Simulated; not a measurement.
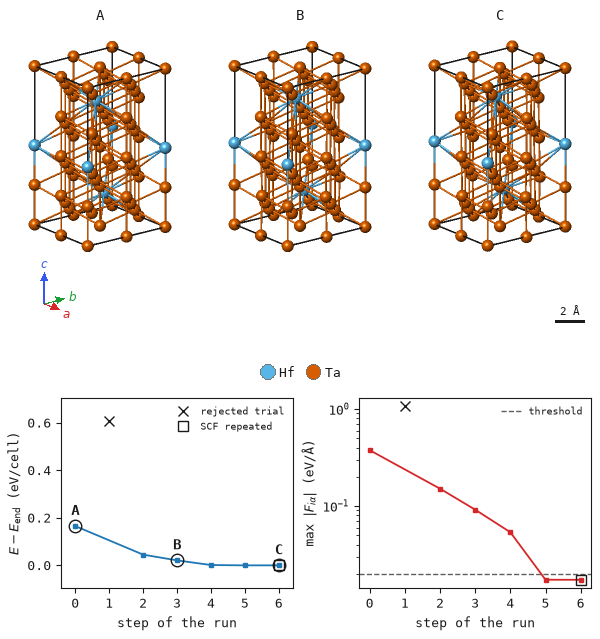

Frames of a relaxation of a defect cell of composition HfTa14, marked on the history of the run. The picture is a ball-and-stick view of the conventional cell (3 times the calculation's cell) (origin shifted), seen slightly off an axis. Lengths and directions refer to the drawn axes.

Case: Hf on a Ta site beside a Ta vacancy, charge +0, atoms relaxed.

The calculation used an electronic-structure code, DFT PBE, scalar-relativistic, plane waves, PAW.

Input file:
```yaml
crystal:
  lattice:
    - [6.6381247818, 0.0, 0.0]
    - [0.0, 6.6381247818, 0.0]
    - [0.0, 0.0, 6.6381247818]
  atoms:
    - { symbol: Hf, position: [0.0, 0.0, 0.0] }
    - { symbol: Ta, position: [0.5, 0.0, 0.0] }
    - { symbol: Ta, position: [0.0, 0.5, 0.0] }
    - { symbol: Ta, position: [0.0, 0.0, 0.5] }
    - { symbol: Ta, position: [0.5, 0.5, 0.0] }
    - { symbol: Ta, position: [0.5, 0.0, 0.5] }
    - { symbol: Ta, position: [0.75, 0.25, 0.25] }
    - { symbol: Ta, position: [0.0, 0.5, 0.5] }
    - { symbol: Ta, position: [0.25, 0.75, 0.25] }
    - { symbol: Ta, position: [0.25, 0.25, 0.75] }
    - { symbol: Ta, position: [0.5, 0.5, 0.5] }
    - { symbol: Ta, position: [0.75, 0.75, 0.25] }
    - { symbol: Ta, position: [0.75, 0.25, 0.75] }
    - { symbol: Ta, position: [0.25, 0.75, 0.75] }
    - { symbol: Ta, position: [0.75, 0.75, 0.75] }
basis:
  ecutwfc: 420
  xc_grid: 2
kpoints:
  mp_grid: { grid: [4, 4, 4], shift: [0.5, 0.5, 0.5] }
hamiltonian:
  xc: pbe
scf:
  occupations: { method: gaussian, width: 0.1 }
output:
  forces: true
  stress: false
  eigenvalues: true
  write_density: true
  write_potential: true
  elf: true
  volumetric_format: npy
relax:
  adjacent_minimum: "off"
  f_tol: 0.02
  max_steps: 60
```

Launched with:
```bash
dft run input.yaml --threads 4 --pin off --max-ram 8192MiB --backend cpu --events-out ev --progress --plain --runs-dir out
```

**What happens along the run?**

Over 4 accepted moves (6 points after the start) the energy falls by 0.165 eV per cell of the calculation. Largest force component: 0.38 eV/Å at the start, 0.017 eV/Å at the end. The line search rejected the trial step at point 1 of the run, counted from 0. 1 step only repeated the SCF at the same geometry. The atom that moves furthest is Hf1 (0.28 Å along +c). Largest moves by element: Hf 0.28 Å, Ta 0.08 Å. The lattice vectors keep their values. Some distances before and after: Hf1–Ta15 2.874 → 3.136 Å, Hf1–Ta2 3.319 → 3.515 Å, Hf1–Ta2 (another image) 3.319 → 3.143 Å, Hf1–Ta12 2.874 → 3.010 Å. Cost: 45 s on 4 threads of Intel(R) Xeon(R) Platinum 8559C (Emerald Rapids), on a shared host, peak memory 1.1 GiB. From step 0 to 3: Hf1 moves most (0.18 Å), energy −0.144 eV per cell of the calculation. From step 3 to 6: Hf1 moves most (0.11 Å), energy −20.9 meV per cell of the calculation.

```csv
step,"E − E(0), meV/atom","largest force component, eV/Å",note
0,0.00,0.3764,
1,29.52,1.0643,rejected
2,-8.02,0.1509,
3,-9.63,0.0916,
4,-10.94,0.0536,
5,-11.03,0.0174,
6,-11.03,0.0173,"same geometry, SCF repeated"
```

Limits of the set-up: the periodic images lie only 6.6 Å apart, so the values are limited by the cell's size.
